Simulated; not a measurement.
Take the following structure.

```
CELL_PARAMETERS angstrom
3.80765 0.00000 0.00000
0.00000 3.80765 0.00000
0.00000 0.00000 3.80765
ATOMIC_POSITIONS crystal
In 0.00000 0.00000 0.00000
Sb 0.50000 0.50000 0.50000
```

Question: What crystal do these data define?

Answer: Composition: InSb. Its lattice is primitive cubic, its space group Pm-3m (No. 221). Prototype: caesium chloride (CsCl, B2) type. Content of the cell: 1 In, 1 Sb (Z = 1). Each In atom has eight Sb in a cubic arrangement at 3.30 Å around it. Sb is linked to eight In in a cubic arrangement at 3.30 Å. The bonds build a three-dimensional framework.

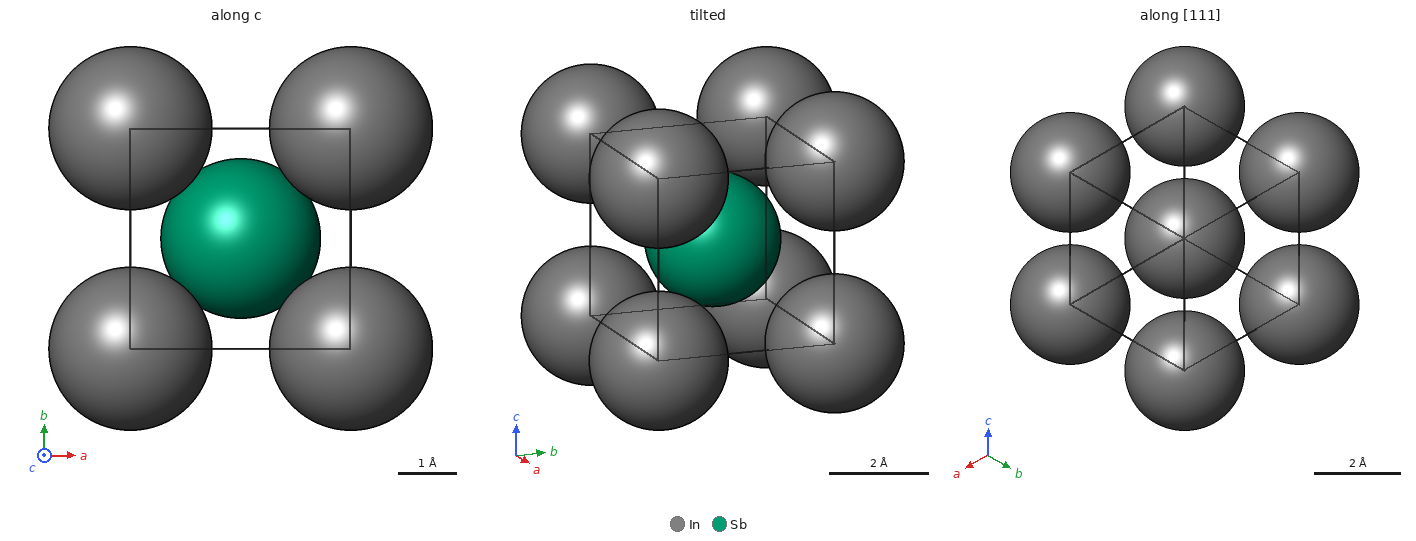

Structure drawing (space-filling), viewed along the c axis, slightly off an axis and along [111]. The parallelepiped is the conventional unit cell. Colours: indium grey, antimony teal.

Origin of the cell: a structure listed in the Materials Project. Earlier steps of the study may have refined or changed the cell and positions. A calculation with the program used it as input.

At this level of theory the cell isn't at rest (stretched, at -4 GPa), so its distances can differ from those at equilibrium, the more so the softer the solid.

Time and hardware: the LDA single point behind this (2 atoms in its input) took 5.7 s of wall time on one thread (processor not recorded). Launch command: `dft run input.yaml --threads 1 --pin off --max-ram 1228MiB --backend cpu --events-out ev --progress --plain --runs-dir out`. The program was a development build.
